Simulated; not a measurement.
Consider W.

```
W
1.0
     2.84664    0.00000    0.00000
     0.00000    4.92788    0.00000
     0.00000    0.00000    4.98849
W
4
Direct
  0.79317 0.93684 0.75000
  0.20683 0.43684 0.75000
  0.20683 0.06316 0.25000
  0.79317 0.56316 0.25000
```

Space group Pbcm; a cell that goes back to a database of computed crystals (as listed there, or changed since), not necessarily the ambient phase; computed pressure about −20 GPa in this cell.

Theory: Kohn-Sham DFT of a periodic cell, PBEsol, built-in PAW.

> What will maps of the valence pseudo-density and electron localisation function show?

W–W (2.85 Å): ρ at the midpoint is about 0.36 e/Å³; the ELF is about 0.40 at the midpoint.

> Does the calculation give a band gap?

It is gapless in this calculation (a metal or semimetal).

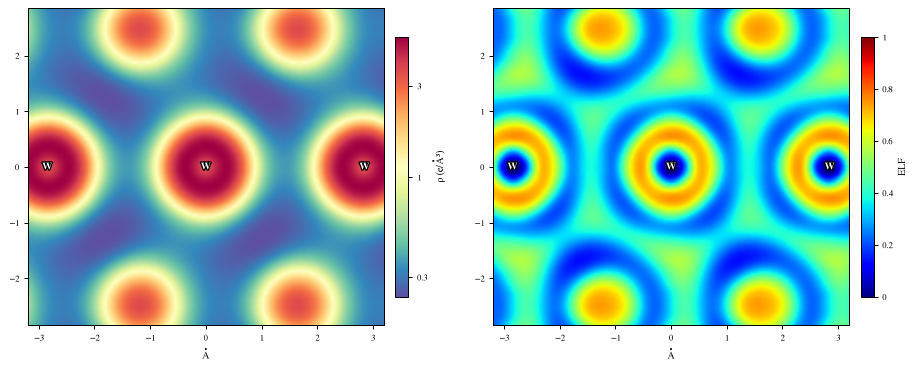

Computed valence pseudo-density and electron localisation function on the (010) plane of the conventional cell, in this order. Atoms just off the plane (W, 0.6 Å away) can leave unmarked features too.

Core electrons are frozen (PAW), and the valence fields are smoothed inside the atomic spheres.

Cost: a run of the PBEsol single point behind this (4 atoms in its input) needed 6.3 s of wall time on one thread of Intel Xeon at 2.3 GHz, with a peak memory of 0.45 GiB. Command: `dft run input.yaml --threads 1 --pin off --max-ram 3584MiB --backend cpu --events-out ev --progress --plain --runs-dir out`. The host was shared, and the program was a development build.
